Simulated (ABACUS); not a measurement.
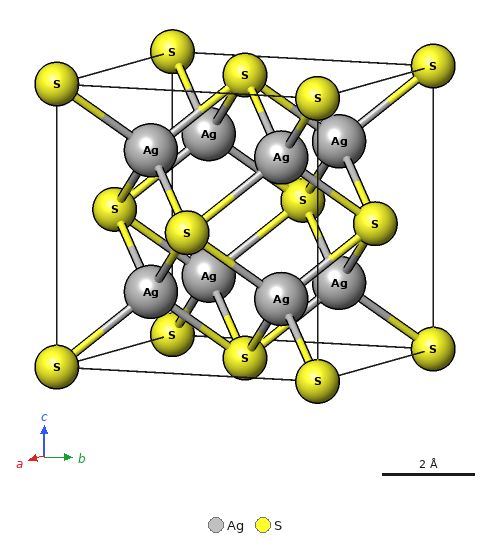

*The input geometry (ball-and-stick view of the cell 4 times as large as that of the calculation, set on its symmetry axes, seen slightly off an axis).*

Near neighbours in the crystal (not all of them lie inside the picture): Ag has 4 S at 2.71 Å; S has 8 Ag at 2.71 Å.

Ag$_{2}$S: band-structure run (part 1 of 2)

Ag$_{2}$S (Fm-3m, 3 atoms in the cell), computed with Kohn-Sham DFT of a periodic cell, LDA, GBRV ultrasoft 1.5 LDA, no spin polarisation (ABACUS 3.10.1).

The structure derives from a Materials Project entry.

## The input
```
INPUT_PARAMETERS
suffix              Ag2S
calculation         scf
basis_type          pw
pseudo_dir          ./
symmetry            1
dft_functional      pz
ecutwfc             40
pseudo_rcut         10
nspin               1
nbands              33
ks_solver           dav
smearing_method     fd
smearing_sigma      0.00367493
scf_thr             1e-08
scf_nmax            100
mixing_type         broyden
mixing_beta         0.7
cal_force           1
cal_stress          1
ecutrho             320
out_chg             1
out_pot             2
out_elf             0
kpar                4
```

## File STRU
```
ATOMIC_SPECIES
Ag 107.8682 ag_lda_v1.4.uspp.F.UPF
S 32.0600 s_lda_v1.4.uspp.F.UPF

LATTICE_CONSTANT
1.8897261246

LATTICE_VECTORS
0.0000000000 3.1239880000 3.1239880000
3.1239880000 0.0000000000 3.1239880000
3.1239880000 3.1239880000 0.0000000000

ATOMIC_POSITIONS
Direct

Ag
0.0
2
0.2500000000 0.2500000000 0.2500000000 1 1 1
0.7500000000 0.7500000000 0.7500000000 1 1 1

S
0.0
1
0.0000000000 0.0000000000 0.0000000000 1 1 1
```

## File KPT
```
K_POINTS
0
Gamma
6 6 6 0 0 0
```

Launched with:
```bash
OMP_NUM_THREADS=1 mpirun -np 4 abacus > log
```

## Log
```
ABACUS v3.10.1

               Atomic-orbital Based Ab-initio Computation at UStc

 ------------------------------------------------------------------------------------

 READING GENERAL INFORMATION
                           global_out_dir = OUT.Ag2S/
                           global_in_card = INPUT
                               pseudo_dir = ./
                              orbital_dir =
                                    DSIZE = 4
                                    GSIZE = 1

 READING UNITCELL INFORMATION
                                    ntype = 2
                  lattice constant (Bohr) = 1.88973
              lattice constant (Angstrom) = 1

 READING ATOM TYPE 1
                               atom label = Ag
                      L=0, number of zeta = 1
                      L=1, number of zeta = 1
                      L=2, number of zeta = 1
             number of atom for this type = 2

 READING ATOM TYPE 2
                               atom label = S
                      L=0, number of zeta = 1
                      L=1, number of zeta = 1
                      L=2, number of zeta = 1
             number of atom for this type = 1

                        TOTAL ATOM NUMBER = 3
DIRECT COORDINATES
    atom                   x                   y                   z     mag                  vx                  vy                  vz
taud_Ag1            0.2500000000        0.2500000000        0.2500000000  0.0000        0.0000000000        0.0000000000        0.0000000000
taud_Ag2            0.7500000000        0.7500000000        0.7500000000  0.0000        0.0000000000        0.0000000000        0.0000000000
taud_S1            0.0000000000        0.0000000000        0.0000000000  0.0000        0.0000000000        0.0000000000        0.0000000000

                          Volume (Bohr^3) = 411.486
                             Volume (A^3) = 60.9758

 Lattice vectors: (Cartesian coordinate: in unit of a_0)
                   +0            +3.12399            +3.12399
             +3.12399                  +0            +3.12399
             +3.12399            +3.12399                  +0
 Reciprocal vectors: (Cartesian coordinate: in unit of 2 pi/a_0)
            -0.160052           +0.160052           +0.160052
            +0.160052           -0.160052           +0.160052
            +0.160052           +0.160052           -0.160052
 The esolver type has been set to : ksdft_pw

                PAO radial cut off (Bohr) = 10

 Read in pseudopotential file is ag_lda_v1.4.uspp.F.UPF
                     pseudopotential type = US
          exchange-correlation functional = PZ
                 nonlocal core correction = 1
                        valence electrons = 19
                                     lmax = 2
                           number of zeta = 5
                     number of projectors = 6
                           L of projector = 0
                           L of projector = 0
                           L of projector = 1
                           L of projector = 1
                           L of projector = 2
                           L of projector = 2
                PAO radial cut off (Bohr) = 10

 Read in pseudopotential file is s_lda_v1.4.uspp.F.UPF
                     pseudopotential type = US
          exchange-correlation functional = PZ
                 nonlocal core correction = 1
                        valence electrons = 6
                                     lmax = 2
                           number of zeta = 2
                     number of projectors = 6
                           L of projector = 0
                           L of projector = 0
                           L of projector = 1
                           L of projector = 1
                           L of projector = 2
                           L of projector = 2
     initial pseudo atomic orbital number = 30

 SETUP THE ELECTRONS NUMBER
            electron number of element Ag = 19
      total electron number of element Ag = 38
             electron number of element S = 6
       total electron number of element S = 6
            AUTOSET number of electrons:  = 44
                           occupied bands = 22
                                   NBANDS = 33
                                   NLOCAL = 27

%%%%%%%%%%%%%%%%%%%%%%%%%%%%%%%%%%%%%%%%%%%%%%%%%%%%%%%%%%%%%%%%%%%%%%%%%%%%%%%%%%%%%%%%%%%%%%%%%%%%%%%%%%
 Warning: the number of valence electrons in pseudopotential > 11 for Ag: [Kr] 4d10 5s1
 Pseudopotentials with additional electrons can yield (more) accurate outcomes, but may be less efficient.
 If you're confident that your chosen pseudopotential is appropriate, you can safely ignore this warning.
%%%%%%%%%%%%%%%%%%%%%%%%%%%%%%%%%%%%%%%%%%%%%%%%%%%%%%%%%%%%%%%%%%%%%%%%%%%%%%%%%%%%%%%%%%%%%%%%%%%%%%%%%%

 SETUP THE PLANE WAVE BASIS
 energy cutoff for charge/potential (unit:Ry) = 160
            fft grid for charge/potential = [ 36, 36, 36 ]
                        fft grid division = [ 1, 1, 1 ]
        big fft grid for charge/potential = [ 48, 48, 48 ]
                                     nbxx = 110592
                                     nrxx = 46656

 SETUP PLANE WAVES FOR CHARGE/POTENTIAL
                    number of plane waves = 14163
                         number of sticks = 769

 PARALLEL PW FOR CHARGE/POTENTIAL
     PROC   COLUMNS(POT)             PW
        1            769          14163
 --------------- sum -------------------
        1            769          14163
                            number of |g| = 191
                                  max |g| = 14.4478
                                  min |g| = 0

 energy cutoff for dense charge/potential (unit:Ry) = 320
      fft grid for dense charge/potential = [ 48, 48, 48 ]
                                     nrxx = 110592

 SETUP PLANE WAVES FOR dense CHARGE/POTENTIAL
                    number of plane waves = 39693
                         number of sticks = 1531

 PARALLEL PW FOR dense CHARGE/POTENTIAL
     PROC   COLUMNS(POT)             PW
        1           1531          39693
 --------------- sum -------------------
        1           1531          39693
                            number of |g| = 379
                                  max |g| = 28.8955
                                  min |g| = 0

----------- Double Check Mixing Parameters Begin ------------
mixing_type: broyden
mixing_beta: 0.7
mixing_gg0: 1
mixing_gg0_min: 0.1
mixing_ndim: 8
----------- Double Check Mixing Parameters End ------------

 LATTICE VECTORS: (CARTESIAN COORDINATE: IN UNIT OF A0)
                   +0            +3.12399            +3.12399
             +3.12399                  +0            +3.12399
             +3.12399            +3.12399                  +0
                       right hand lattice = 1
                                   NORM_A = 4.41799
                                   NORM_B = 4.41799
                                   NORM_C = 4.41799
                           ALPHA (DEGREE) = 60
                           BETA  (DEGREE) = 60
                           GAMMA (DEGREE) = 60

 The lattice vectors have been changed (STRU_SIMPLE.cif)

(for optimal symmetric configuration:)
                             BRAVAIS TYPE = 3
                     BRAVAIS LATTICE NAME = 03. Cubic F (face-centered)
                                    ibrav = 3
                                    IBRAV = 3
                                  BRAVAIS = FACE CENTERED CUBIC
                       LATTICE CONSTANT A = 6.24798
Original cell was already a primitive cell.
                        ROTATION MATRICES = 48
              PURE POINT GROUP OPERATIONS = 48
                   SPACE GROUP OPERATIONS = 48
                              POINT GROUP = O_h
               POINT GROUP IN SPACE GROUP = O_h

 SETUP K-POINTS
                                    nspin = 1
                   Input type of k points = Monkhorst-Pack(Gamma)
                                   nkstot = 216
                       right hand lattice = 1
(for reciprocal lattice: )
                             BRAVAIS TYPE = 2
                     BRAVAIS LATTICE NAME = 02. Cubic I (body-centered)
                                    ibrav = 2
                       right hand lattice = 1
(for k-lattice: )
                             BRAVAIS TYPE = 2
                     BRAVAIS LATTICE NAME = 02. Cubic I (body-centered)
                                    ibrav = 2
                       right hand lattice = 1
                        ROTATION MATRICES = 48
                               nkstot_ibz = 16
K-POINTS REDUCTION ACCORDING TO SYMMETRY
     IBZ    DIRECT_X    DIRECT_Y    DIRECT_Z  WEIGHT  ibz2bz
       1  0.00000000  0.00000000  0.00000000  0.0046       0
       2  0.16666667  0.16666667  0.16666667  0.0370       1
       3  0.33333333  0.33333333  0.33333333  0.0370       2
       4  0.50000000  0.50000000  0.50000000  0.0185       3
       5  0.16666667  0.16666667  0.00000000  0.0278       7
       6  0.33333333  0.33333333  0.16666667  0.1111       8
       7  0.50000000  0.50000000  0.33333333  0.1111       9
       8  0.50000000  0.33333333  0.33333333  0.1111      10
       9  0.33333333  0.16666667  0.16666667  0.0556      11
      10  0.33333333  0.33333333  0.00000000  0.0278      14
      11  0.50000000  0.50000000  0.16666667  0.1111      15
      12 -0.33333333  0.33333333  0.33333333  0.0556      16
      13  0.50000000  0.50000000  0.00000000  0.0139      21
      14  0.50000000  0.33333333  0.16666667  0.1111      51
      15  0.50000000  0.33333333 -0.33333333  0.1111      52
      16  0.50000000  0.33333333 -0.16666667  0.0556      58

                               nkstot now = 16
[... K-POINTS DIRECT COORDINATES: 16 rows ...]

           k-point number in this process = 4
       minimum distributed K point number = 4
[... stars of the k points ...]

[... K-POINTS CARTESIAN COORDINATES: 4 rows ...]

[... K-POINTS DIRECT COORDINATES: 4 rows ...]

 SETUP PLANE WAVES FOR WAVE FUNCTIONS
     energy cutoff for wavefunc (unit:Ry) = 40
              fft grid for wave functions = [ 36, 36, 36 ]
                    number of plane waves = 2109
                         number of sticks = 211

 PARALLEL PW FOR WAVE FUNCTIONS
     PROC   COLUMNS(POT)             PW
        1            211           2109
 --------------- sum -------------------
        1            211           2109

 SETUP NONLOCAL PSEUDOPOTENTIALS IN PLANE WAVE BASIS
 Ag non-local projectors:
 projector 1 L=0
 projector 2 L=0
 projector 3 L=1
 projector 4 L=1
 projector 5 L=2
 projector 6 L=2
 S non-local projectors:
 projector 1 L=0
 projector 2 L=0
 projector 3 L=1
 projector 4 L=1
 projector 5 L=2
 projector 6 L=2
      TOTAL NUMBER OF NONLOCAL PROJECTORS = 54

 Init Non-Local PseudoPotential table :
 Init Non-Local-Pseudopotential done.

                                     npwx = 1807

 Make real space PAO into reciprocal space.
       max mesh points in Pseudopotential = 767
     dq(describe PAO in reciprocal space) = 0.01
                                    max q = 763

 number of pseudo atomic orbitals for Ag is 5
WARNING: norm of atomic wavefunction # 4 of atomic type Ag is 0.999969, renormalized
WARNING: norm of atomic wavefunction # 5 of atomic type Ag is 0.997569, renormalized

 number of pseudo atomic orbitals for S is 2
WARNING: norm of atomic wavefunction # 2 of atomic type S is 0.999996, renormalized

 -------------------------------------------
 SELF-CONSISTENT
 -------------------------------------------
                                 init_chg = atomic

 PW ALGORITHM --------------- ION=   1  ELEC=   1--------------------------------

 Density error is 3.33729229565
                          Error Threshold = 0.01
----------------------------------------------------------
     Energy           Rydberg                 eV
----------------------------------------------------------
 E_KohnSham     -613.6184786177      -8348.7077072924
 E_Harris       -658.3140130948      -8956.8216513356
 E_Fermi        0.9329769265         12.6938023025
----------------------------------------------------------

 PW ALGORITHM --------------- ION=   1  ELEC=   2--------------------------------

 Density error is 3.33814291299
                          Error Threshold = 0.00758475521739
----------------------------------------------------------
     Energy           Rydberg                 eV
----------------------------------------------------------
 E_KohnSham     -615.0171545803      -8367.7376700393
 E_Harris       -576.6152224644      -7845.2525790530
 E_Fermi        0.7987480754         10.8675250918
----------------------------------------------------------

 PW ALGORITHM --------------- ION=   1  ELEC=   3--------------------------------
```
